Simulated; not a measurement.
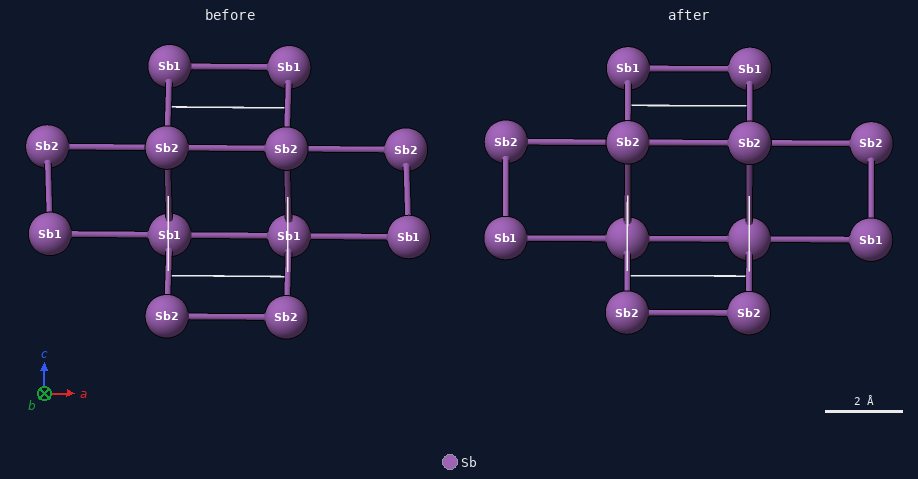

The structure of crystalline Sb (set up in P2_1/m) before (left) and after (right) a relaxation, at one scale.

A ball-and-stick model of the cell of the calculation, seen along the b axis.

The run lets cell and atoms move.

All numbers below come from Kohn-Sham DFT of a periodic cell, HSE06, built-in PAW.

The input:
```yaml
crystal:
  lattice:
    - [3.122402, 0.0, 0.0]
    - [0.0, 4.347518, 0.0]
    - [-0.038915, 0.0, 4.405852]
  atoms:
    - { symbol: Sb, position: [0.011389, 0.25, 0.241166] }
    - { symbol: Sb, position: [0.988611, 0.75, 0.758834] }
hamiltonian:
  xc: hse06
  pseudopotentials: { kind: paw }
kpoints:
  mp_grid: { grid: [5, 3, 3] }
scf:
  occupations: { method: fermi_dirac, width: 0.05 }
output:
  forces: true
  stress: true
  eigenvalues: true
relax:
  f_tol: 0.01
  max_steps: 40
  cell: { stress_tol: 0.05 }
```

Q: What changed between the two?

A: The largest moves relative to the cell, 0.11 Å, are those of Sb1 and Sb2. Sb1 goes along [−1 0 −2]. The drawn cell changes as follows: a 3.122 → 3.182 Å (+1.9 %), b 4.348 → 4.309 Å (−0.9 %), c 4.406 → 4.446 Å (+0.9 %), β 90.5° → 90.0°; the volume changes by +1.9 %. Among the contacts that change: Sb1–Sb2 3.152 → 3.311 Å, Sb1–Sb2 (another image) 3.040 → 2.893 Å, Sb1–Sb1 3.122 → 3.182 Å. Among the angles between lasting bonds that change: Sb2–Sb1–Sb2 87.2° → 81.2°, Sb2–Sb1–Sb2 91.3° → 96.3°, Sb2–Sb1–Sb2 176.7° → 172.5°. The space group (tolerance 0.01 Å) goes from P2_1/m (No. 11) to Pmma (No. 51). After 10 accepted moves (11 points after the start) the energy has fallen by 29.3 meV per atom. Largest force component: 0.19 eV/Å at the start, 0.00066 eV/Å at the end. The pressure goes from −0.58 to 0.00 GPa. At 1 point the geometry stayed and the basis and grid were re-selected for the new cell (energy shift of 0.1 meV per atom at most each time).

Limits of the set-up: the k-point mesh may be coarse for a cell with partly filled bands.

The HSE06 cell relaxation behind this (2 atoms in its input) took 1.7 min of wall time on one NVIDIA H100 GPU, with 2 threads of AMD EPYC 7R13 (Zen 3). The host was shared, and the program was a development build.
